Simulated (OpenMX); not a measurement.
# Energy of Be$_{2}$C along an even scaling of the cell

System: Be$_{2}$C (3 atoms in the cell).
Method: Kohn-Sham DFT of a periodic cell, PBE, OpenMX 2013 PBE set, no spin polarisation (OpenMX 3.8.5).

The 7 runs differ only in the geometry, by an even scaling of the cell at fixed fractional positions. The structure derives from an entry of the Crystallography Open Database.

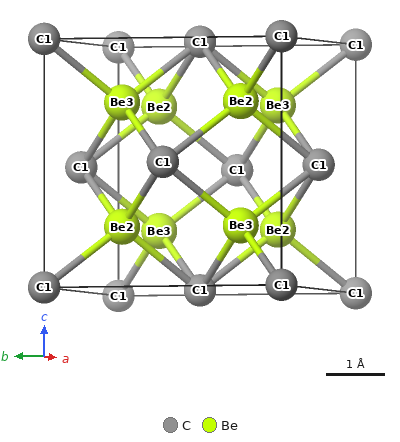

Figure 1. The structure of run 4 (ball-and-stick view of the cell 4 times as large as that of the calculation, set on its symmetry axes, seen at an oblique angle; atoms are numbered from 1 in the order of the input). An atom can appear more than once, as a periodic image.

### Input of run 4
```
System.CurrrentDirectory             ./
System.Name                          Be2C
DATA.PATH                            ./DFT_DATA13
level.of.stdout                      1
level.of.fileout                     0
Species.Number                       2
<Definition.of.Atomic.Species
  C   C6.0-s2p2d1            C_PBE13
  Be  Be7.0-s2p2             Be_PBE13
Definition.of.Atomic.Species>

Atoms.Number                         3
Atoms.SpeciesAndCoordinates.Unit     FRAC
<Atoms.SpeciesAndCoordinates
    1  C     0.0000000000    0.0000000000    0.0000000000   2.000  2.000
    2  Be    0.7500000000    0.7500000000    0.7500000000   1.000  1.000
    3  Be    0.2500000000    0.2500000000    0.2500000000   1.000  1.000
Atoms.SpeciesAndCoordinates>

Atoms.UnitVectors.Unit               Ang
<Atoms.UnitVectors
     0.0000000000    2.1650000000    2.1650000000
     2.1650000000    0.0000000000    2.1650000000
     2.1650000000    2.1650000000    0.0000000000
Atoms.UnitVectors>

scf.XcType                           GGA-PBE
scf.SpinPolarization                 off
scf.ElectronicTemperature            580.226
scf.energycutoff                     300.0
scf.maxIter                          100
scf.EigenvalueSolver                 band
scf.Kgrid                            11 11 11
scf.Mixing.Type                      rmm-diisk
scf.Init.Mixing.Weight               0.05
scf.Min.Mixing.Weight                0.001
scf.Max.Mixing.Weight                0.3
scf.Mixing.History                   25
scf.Mixing.StartPulay                8
scf.criterion                        1.0e-8
MD.Type                              nomd
```

Command:
```bash
openmx Be2C.dat -nt 1 > Be2C.std
```

Run 2 has the same physical settings and fractional positions; its lattice vectors (Å) are:
```
   0.000000    2.135740    2.135740
   2.135740    0.000000    2.135740
   2.135740    2.135740    0.000000
```

### Results, with one run withheld

| run | volume per atom (Å³) | free energy per atom, from the lowest run given (meV) | gap on the mesh (eV) |
| --- | --- | --- | --- |
| 1 | 6.359 | 15.81 | 2.09 |
| 2 | 6.495 | ? | ? |
| 3 | 6.630 | 1.44 | 2.00 |
| 4 | 6.765 | 0.00 | 1.95 |
| 5 | 6.901 | 1.96 | 1.90 |
| 6 | 7.036 | 6.95 | 1.86 |
| 7 | 7.171 | 14.72 | 1.82 |

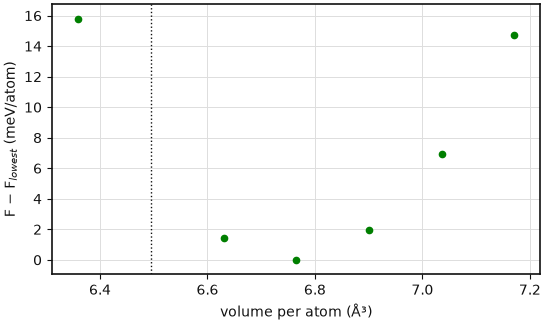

Figure 2. Free energy per atom of the runs given; the dotted line marks run 2.

What should run 2 give?

A cubic polynomial in V^(−2/3) (the Birch–Murnaghan form), fitted to the 6 runs given, misses them by at most 0.01 meV per atom. With x = V^(−2/3) − 0.27857 Å⁻², it reads F = 0.20809 − 323.19 x + 1.2163e+05 x² − 56878 x³ (meV per atom). At run 2 it gives 6.55 meV per atom, and the run itself gives 6.61. The fit has its minimum at 6.753 Å³ per atom, where V d²F/dV² gives 201 GPa: the bulk modulus at this level, since symmetry fixes the shape and the positions. The gap on the mesh goes, without turning, from 2.09 eV in run 1 to 1.82 eV in run 7; run 2 has 2.05 eV. These are gaps of this functional on this mesh, which can miss the band edges; they aren't the measured gap.

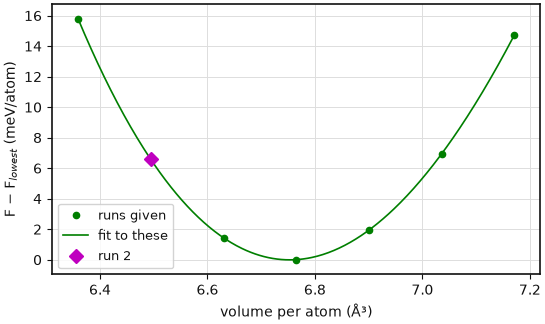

Figure 3. The fit and the withheld run.

### Some lines of the output (run 2)
```
[...]
  Cell_Volume =    131.483555079019 (Bohr^3)
        Total energy (Hartree) at MD = 1
   kloop=0
   kloop=1
   kloop=665
```

Notes: With a small basis of atomic orbitals these values can differ much from converged plane-wave results.

Run times: 7 timed runs behind this (PBE single point; inputs of 3 atoms) needed 77 s to 2.2 min of wall time each (median 80 s), on one thread of Arm Neoverse V2 or Intel Xeon 6975P-C (Granite Rapids). The hosts were shared with other jobs, which can slow a run.
